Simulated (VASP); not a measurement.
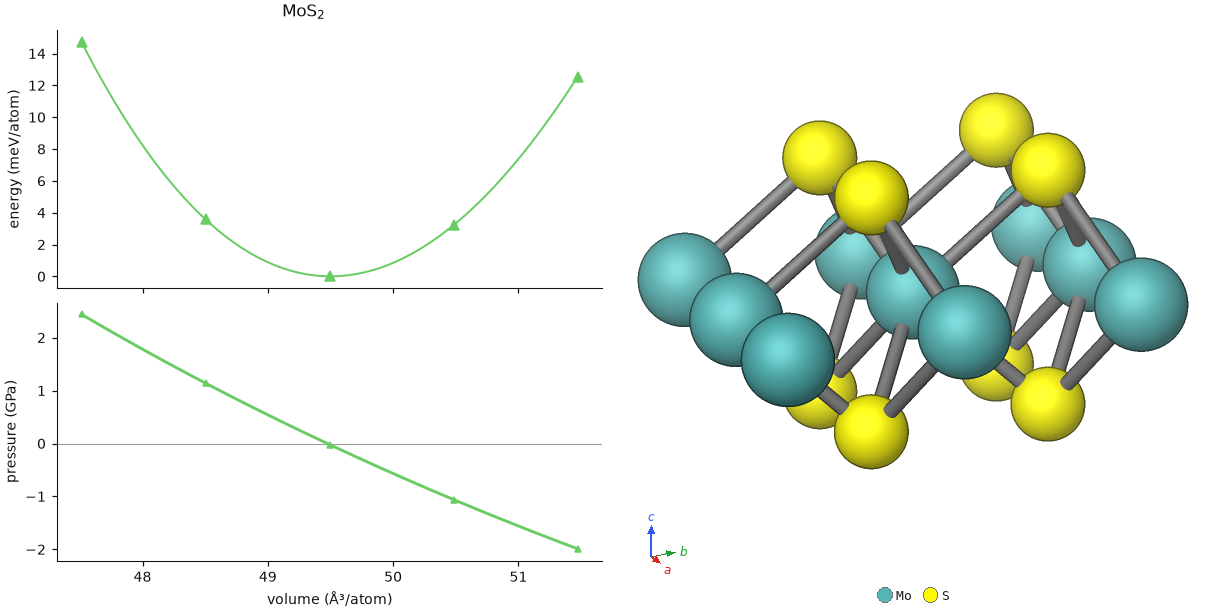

Caption: Energy and pressure against volume for MoS₂, space group P-6m2 (No. 187). The slab (repeated in the plane, vacuum cut away) is drawn beside the plot.

A third-order Birch–Murnaghan fit gives V0 = 49.50 Å³/atom, B0 = 54.9 GPa and B′ = 4.4. The energy is 14.73 meV/atom at volume 47.51 Å³/atom and 12.55 meV/atom at 51.47 Å³/atom; the lowest computed point is at volume 49.49 Å³/atom (0.00 meV/atom), and no other minimum shows among the points. The pressure falls from 2.44 GPa at volume 47.51 Å³/atom to −1.99 GPa at 51.47 Å³/atom, and changes sign near 49.48 Å³/atom.

How it was computed, with VASP 6.6.1: plane-wave DFT, no spin polarisation; energies at scaled volumes of the given cell, shape and fractions fixed, counted from the fit's minimum, third-order Birch-Murnaghan fit. Level: PBEsol.

k mesh 8×8×2; occupations Gaussian; smearing width 0.02 eV; potentials VASP PAW PBE potentials, recommended; wave cutoff 520 eV.

The given structure:
```cif
data_structure
_symmetry_space_group_name_H-M 'P 1'
_symmetry_Int_Tables_number 1
_cell_length_a 3.1409
_cell_length_b 3.1409
_cell_length_c 17.3788
_cell_angle_alpha 90.000
_cell_angle_beta 90.000
_cell_angle_gamma 120.000
_cell_volume 148.48
loop_
_atom_site_label
_atom_site_type_symbol
_atom_site_fract_x
_atom_site_fract_y
_atom_site_fract_z
_atom_site_occupancy
Mo1 Mo 0.00000 0.00000 0.00000 1
S1 S 0.33333 0.66667 0.91034 1
S2 S 0.33333 0.66667 0.08966 1
```

Caveats: the atomic fractions, and in a volume scan the shape, are frozen while scaling, which makes layered, chain and framework solids too stiff.

Input file:
```
SYSTEM = MoS2
PREC = Accurate
ENCUT = 520
EDIFF = 1E-6
ISMEAR = 0
SIGMA = 0.02
LREAL = .False.
LASPH = .True.
NELM = 100
ALGO = Normal
ISIF = 2
LWAVE = .False.
LCHARG = .False.
GGA = PS
```

Launched with:
```bash
cat potpaw_PBE.64/Mo_sv/POTCAR potpaw_PBE.64/S/POTCAR > POTCAR
mpirun -np 1 vasp_std > vasp.out
```

Cost: 6 timed runs behind this (PBEsol equation of state; inputs of 3 atoms) took 54 s to 5.3 min of wall time each (median 64 s), on one MPI rank of Intel Xeon Platinum 8259CL (Skylake/Cascade Lake). The hosts were shared, so the times are rough.
